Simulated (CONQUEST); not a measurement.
## Energy of RuSi along an even scaling of the cell

System: RuSi (2 atoms in the cell).
Method: Kohn-Sham DFT of a periodic cell, PBE, PseudoDojo NC PBE, no spin polarisation (CONQUEST 1.3).

The 7 runs differ only in the geometry, by an even scaling of the cell at fixed fractional positions. The structure derives from a Materials Project entry.

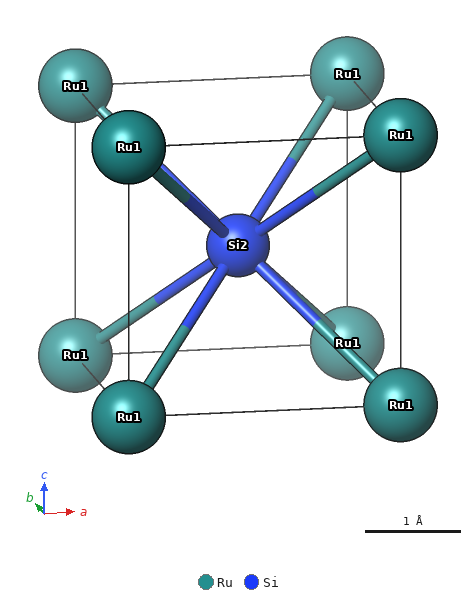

Figure 1. The structure of run 4 (ball-and-stick view of the cell of the calculation, seen slightly off an axis; atoms are numbered from 1 in the order of the input).

## Input of run 4
```
IO.Title SiRu
IO.Coordinates coords.dat
IO.FractionalAtomicCoords T
IO.Iprint 2
IO.Iprint_init 1
General.NumberOfSpecies 2
General.PseudopotentialType hamann
AtomMove.TypeOfRun static
AtomMove.FullStress T
Grid.PointsAlongX 32
Grid.PointsAlongY 32
Grid.PointsAlongZ 32
DM.SolutionMethod diagon
Diag.MPMesh T
Diag.GammaCentred T
Diag.MPMeshX 9
Diag.MPMeshY 9
Diag.MPMeshZ 9
Diag.kT 0.00183747
minE.SCTolerance 1e-6
SC.MaxIters 100
IO.AtomChargeOutput T
%block ChemicalSpeciesLabel
1 101.070 Ru
2 28.090 Si
%endblock
```

Command:
```bash
Conquest
```

Lattice vectors (Å) and fractional positions of run 4:
```
   2.916124    0.000000    0.000000
   0.000000    2.916124    0.000000
   0.000000    0.000000    2.916124
Ru  0.000000  0.000000  0.000000
Si  0.500000  0.500000  0.500000
```

Run 2 has the same physical settings and fractional positions; its lattice vectors (Å) are:
```
   2.876712    0.000000    0.000000
   0.000000    2.876712    0.000000
   0.000000    0.000000    2.876712
```

## Results, with one run withheld

| run | volume per atom (Å³) | free energy per atom, from the lowest run given (meV) | pressure (GPa) |
| --- | --- | --- | --- |
| 1 | 11.655 | 117.34 | 32.13 |
| 2 | 11.903 | ? | ? |
| 3 | 12.151 | 40.67 | 17.35 |
| 4 | 12.399 | 18.17 | 11.93 |
| 5 | 12.647 | 4.55 | 5.52 |
| 6 | 12.895 | 0.00 | 0.95 |
| 7 | 13.143 | 1.96 | −3.79 |

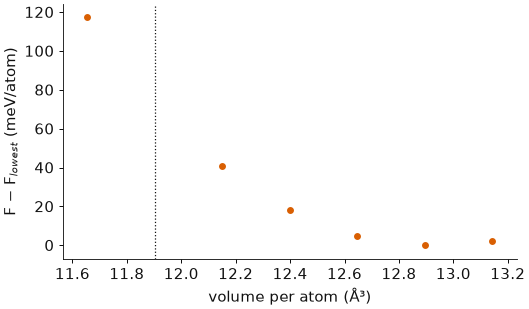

Figure 2. Free energy per atom of the runs given; the dotted line marks run 2.

What should run 2 give?

A cubic polynomial in V^(−2/3) (the Birch–Murnaghan form), fitted to the 6 runs given, misses them by at most 0.27 meV per atom. With x = V^(−2/3) − 0.18601 Å⁻², it reads F = 13.728 + 6214.6 x + 6.8899e+05 x² + 9.978e+05 x³ (meV per atom). At run 2 it gives 73.30 meV per atom, and the run itself gives 73.18. The slope of the fit gives a pressure −dF/dV of 24.65 GPa there, and the run prints 24.74 GPa. The two needn't agree exactly: the fit is approximate, and the printed stress is taken on a finite basis. The fit has its minimum at 12.937 Å³ per atom, where V d²F/dV² gives 245 GPa: the bulk modulus at this level, since symmetry fixes the shape and the positions.

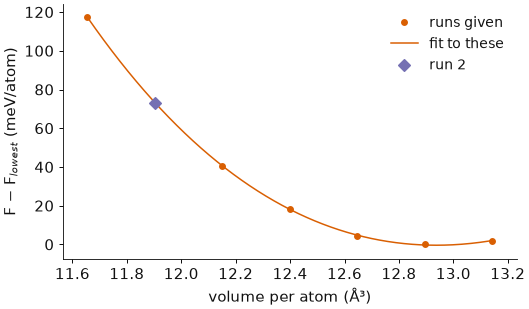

Figure 3. The fit and the withheld run.

## Some lines of the output (run 2)
```
[...]
          DFT Total Energy                 :      -105.334323421541967 Ha
          Free Energy (E-TS)               :      -105.336004559044142 Ha
          DFT Total Energy                 :      -105.335781484078595 Ha
          Free Energy (E-TS)               :      -105.335982116611675 Ha
          DFT Total Energy                 :      -105.335838740026190 Ha
          Free Energy (E-TS)               :      -105.335980632175676 Ha
          DFT Total Energy                 :      -105.335839680343327 Ha
          Free Energy (E-TS)               :      -105.335981009335811 Ha
          DFT Total Energy                 :      -105.335840153406124 Ha
          Free Energy (E-TS)               :      -105.335981205533301 Ha
          DFT Total Energy                 :      -105.335840299167174 Ha
      | Free Energy as E-TS      =      -105.335981205533301 Ha
      |* DFT total energy        =      -105.335840299167174 Ha
    force: Average pressure:     24.73503299 GPa
```

Notes: With a small basis of atomic orbitals these values can differ much from converged plane-wave results.

Cost: 7 timed runs behind this (PBE equation of state) took 70 to 95 s of wall time each (median 82 s), on one thread of Intel Xeon Platinum 8488C (Sapphire Rapids). The hosts were shared with other jobs.
